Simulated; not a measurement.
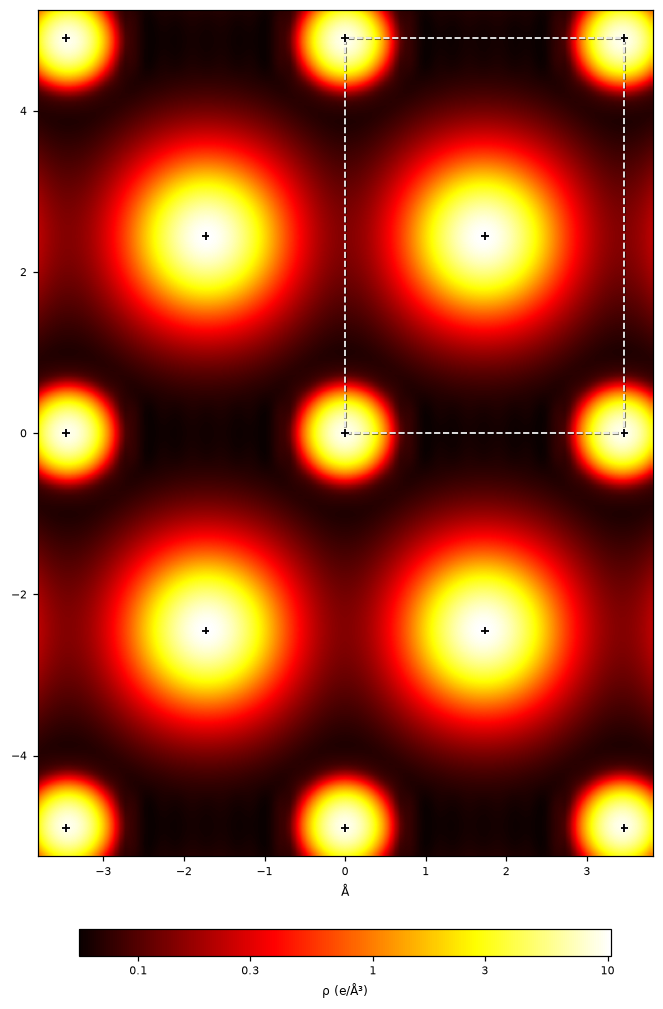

The valence charge density (pseudo) on a plane through atoms (crosses mark nuclei in the plane).

Level of theory: DFT LDA, scalar-relativistic, plane waves, PAW.

Candidates:
A. LiPb, a = 3.46 Å, b = 3.46 Å, c = 3.46 Å, α = 90.00°, β = 90.00°, γ = 90.00°. Space group Pm-3m; computed without spin polarisation.
B. LuP, a = 5.39 Å, b = 5.39 Å, c = 5.39 Å, α = 90.00°, β = 90.00°, γ = 90.00°. Space group Fm-3m; a cell that goes back to a database of computed crystals (as listed there, or changed since), not necessarily the ambient phase.

**Which system is this?**

Candidate A: LiPb on the (101̄) plane of the conventional cell, which holds Li and Pb. Li–Pb (3.00 Å): ρ is about 0.15 e/Å³ halfway.

Of two timed runs behind this (LDA cell relaxation; inputs of 2 atoms), the shorter took 24 s of wall time and the longer 78 s, on one thread of Arm Neoverse N1. The hosts were shared with other jobs. The program was a development build.
